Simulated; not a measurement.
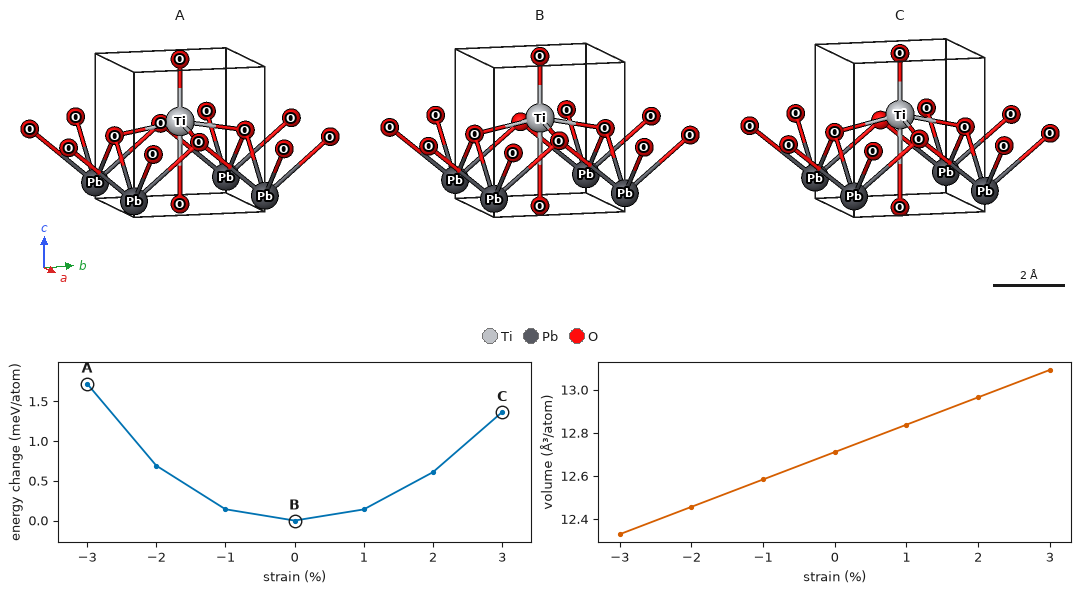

Members of a series of calculations on crystalline TiPbO3 (set up in P4mm), marked on the first curve. Style: ball-and-stick. Shown: the cell of the calculation, slightly off an axis.

Method: DFT PBEsol, scalar-relativistic, plane waves, PAW. (plane-wave cutoff 420 eV; k-point mesh 8 × 8 × 6; occupations gaussian; smearing width 0.02 eV; no spin polarisation)

Question: Which kind of strain is it, and how does the structure respond?

Answer: Strain along c alone, the other axes held, atoms relaxed. A (strain −3.0 %): energy change 1.7 meV/atom, volume 12.33 Å³ per atom. B (strain 0.0 %): energy change 0.0 meV/atom, volume 12.71 Å³ per atom. C (strain 3.0 %): energy change 1.4 meV/atom, volume 13.09 Å³ per atom. The rest compares A with C. Cell: a = b unchanged at 3.859 Å, c 4.140 → 4.396 Å (+6.2 %). Volume +6.2 %. Some distances before and after: O–Ti 2.362 → 2.648 Å, O–Ti 1.778 → 1.748 Å, O–Pb 2.512 → 2.483 Å.

Wall times with 5 atoms in the input, where recorded: PBEsol single point, 10 s on one thread of Arm Neoverse V2; PBEsol relaxation (6 runs), 24 to 29 s each on one thread of Intel Xeon 6975P-C (Granite Rapids). Each time covers all that its run computed. The hosts were shared with other jobs. The program was a development build.
